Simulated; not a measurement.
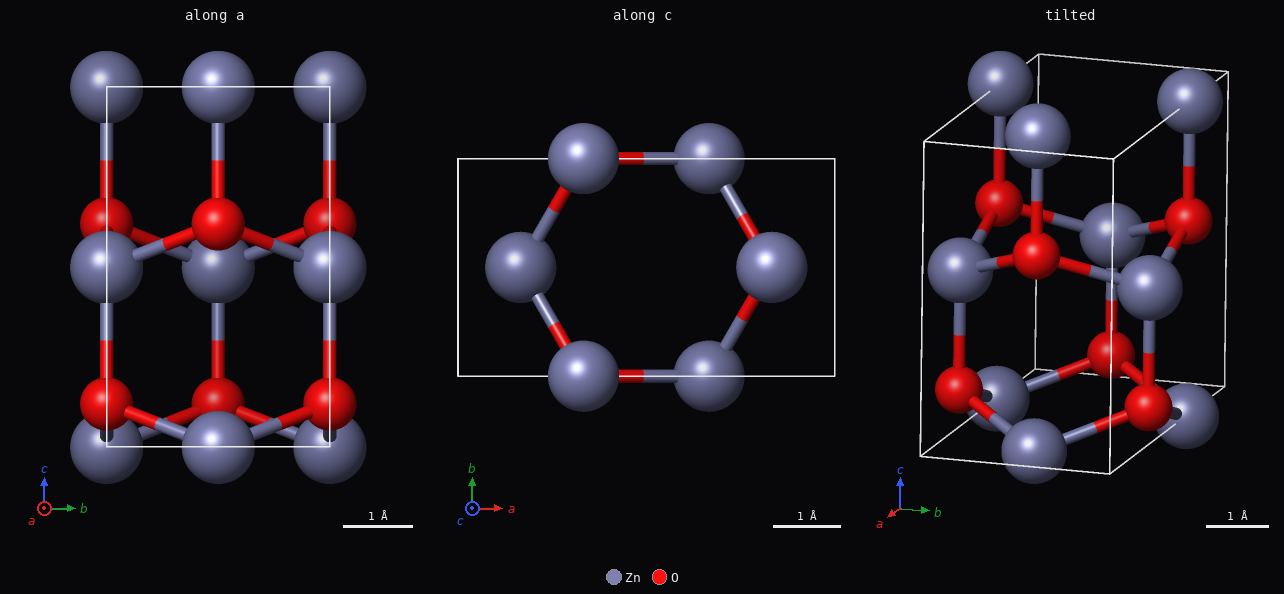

Drawn in the ball-and-stick manner and seen along the a axis, along the c axis and slightly off an axis. Lines trace the edges of the conventional unit cell. Cell: a = 5.681 Å, b = 3.279 Å, c = 5.294 Å, α = 90.00°, β = 92.01°, γ = 90.00°.

Characterise what is shown.

The formula is ZnO. Space group Cm (No. 8), lattice base-centred monoclinic. It has 8 atoms to the cell (4 Zn, 4 O). Around each Zn lie four O in a tetrahedral arrangement at about 2.0 Å. About every O there are four Zn in a tetrahedral arrangement at about 2.0 Å. The bonds build a three-dimensional framework.

The structure comes from a measured structure from the Crystallography Open Database. The cell was then strained or its atoms displaced on purpose. It went into a calculation with the program.

Run time: the PBE single point behind this (4 atoms in its input) needed 16 s (wall time) on one thread of Intel Xeon Platinum 8488C (Sapphire Rapids), with a peak memory of 0.58 GiB. The host was shared, so the time is rough. The program was a development build.
